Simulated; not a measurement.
System: BaGe2.

Space group I4_1/amd.

```xyz
12
Lattice="4.7690 0.0000 0.0000 0.0000 4.7690 0.0000 0.0000 0.0000 14.7370" Properties=species:S:1:pos:R:3 pbc="T T T"
Ba    0.0000    0.0000    0.0000
Ba    2.3845    2.3845    7.3685
Ba    0.0000    2.3845    3.6843
Ba    2.3845    0.0000   11.0527
Ge    0.0000    0.0000    6.1421
Ge    2.3845    2.3845   13.5106
Ge    2.3845    0.0000    2.4578
Ge    0.0000    2.3845    9.8263
Ge    2.3845    0.0000    4.9107
Ge    0.0000    2.3845   12.2792
Ge    2.3845    2.3845    1.2264
Ge    0.0000    0.0000    8.5949
```

Level of theory: DFT PBE, scalar-relativistic, plane waves, PAW.

Q: What makes up the frontier states of this crystal?

A: The calculation finds no gap at the Fermi level.
The states at the Fermi level: Ge 4p (85 %) and Ge 4s (10 %) by Löwdin projection on a minimal orbital set; in space Ge about 75 % and Ba about 25 %. The two measures disagree here: the projection uses a minimal set of atomic orbitals, while the spatial cells share out diffuse density by volume.

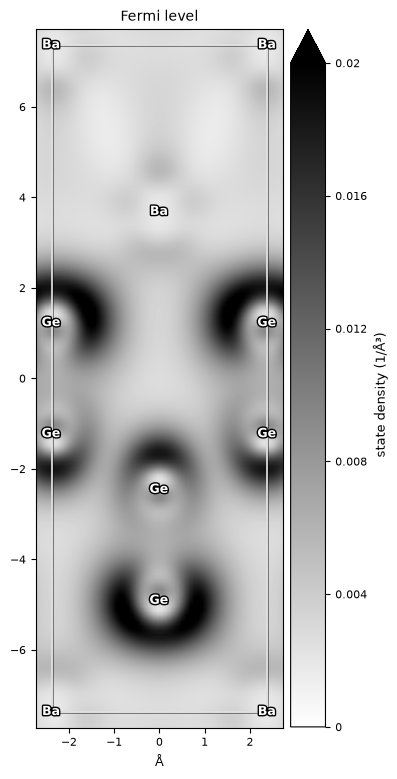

Computed densities of these states (window −0.25 to +0.25 eV about the Fermi level) on the (010) plane of the conventional cell.

In a PAW calculation such maps are meaningful between the atoms, not at the nuclei.

Of two timed runs behind this (inputs of 6 atoms), the shorter took 36 s of wall time and the longer 80 s, on 2 threads of Arm Neoverse N1. Launch command: `dft run input.yaml --threads 2 --pin off --max-ram 4096MiB --backend cpu --events-out ev --progress --plain --runs-dir out`. The hosts were shared, and the program was a development build.
